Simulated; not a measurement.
System: Ti5Si.

Input file:

```
crystal:
  lattice:
    - [2.5228393509, 1.4565619783, 4.4409048145]
    - [-2.5228393509, 1.4565619783, 4.4409048145]
    - [0.0, -2.9131239567, 4.4409048145]
  atoms:
    - { symbol: Ti, position: [0.15143967, 0.15143967, 0.15143967] }
    - { symbol: Ti, position: [0.60535, 0.39465, 0.0] }
    - { symbol: Ti, position: [0.0, 0.60535, 0.39465] }
    - { symbol: Ti, position: [0.84856033, 0.84856033, 0.84856033] }
    - { symbol: Ti, position: [0.39465, 0.0, 0.60535] }
    - { symbol: Si, position: [0.5, 0.5, 0.5] }
basis:
  ecutwfc: 420
kpoints:
  mp_grid: { grid: [12, 12, 12] }
hamiltonian:
  xc: pbe
scf:
  occupations: { method: gaussian, width: 0.1 }
output:
  forces: true
  stress: true
  eigenvalues: true
  write_density: true
  write_potential: true
  elf: true
  volumetric_format: npy
relax:
  adjacent_minimum: "off"
  f_tol: 0.005
  max_steps: 80
  cell: { stress_tol: 0.05 }
```

Launched as:

```sh
dft run input.yaml --threads 2 --pin off --max-ram 7168MiB --backend cpu --events-out ev --progress --plain --runs-dir out
```

Below, planes, directions and counts refer to the conventional cell (a = 5.05 Å, b = 5.05 Å, c = 13.32 Å, α = 90.00°, β = 90.00°, γ = 120.00°).

Space group R32; a cell that goes back to a database of computed crystals (as listed there, or changed since), not necessarily the ambient phase; computed without spin polarisation.

Method: DFT PBE, scalar-relativistic, plane waves, PAW.

**Predict the valence pseudo-density and electron localisation function between the atoms.**

Ti–Ti (2.84 Å): ρ is about 0.18 e/Å³ halfway; the ELF is about 0.20 at the midpoint (no shared electron pair shows on this line).
The ELF has a maximum of about 0.70 in the space between the atoms, 1.7 Å from four Ti atoms, on no atom or two-centre bond.

**Metal or insulator at this level of theory?**

It is gapless in this calculation (a metal or semimetal).

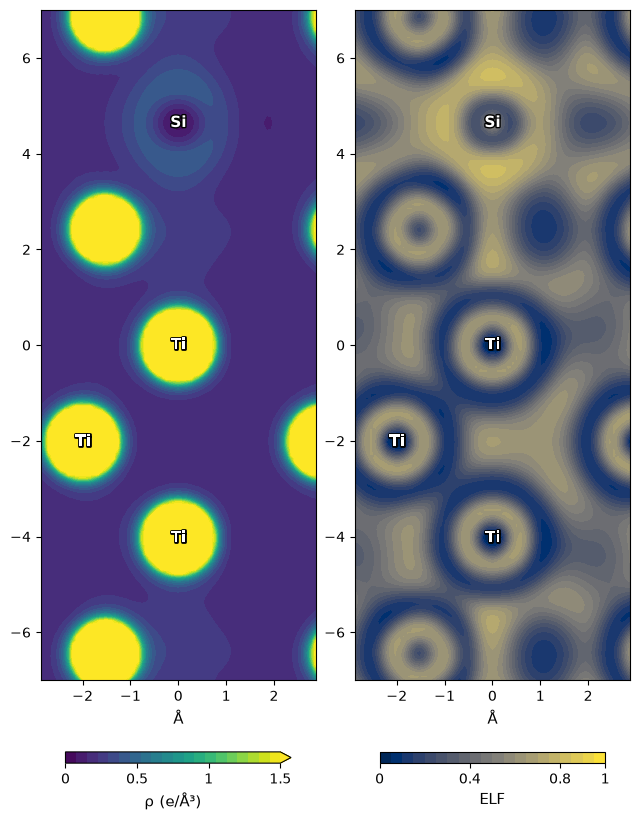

Computed valence pseudo-density and electron localisation function on the (100) plane of the conventional cell, in this order. Atoms just off the plane (Ti, 0.3 Å away) can leave unmarked features too.

Core electrons are frozen (PAW), and the valence fields are smoothed inside the atomic spheres.
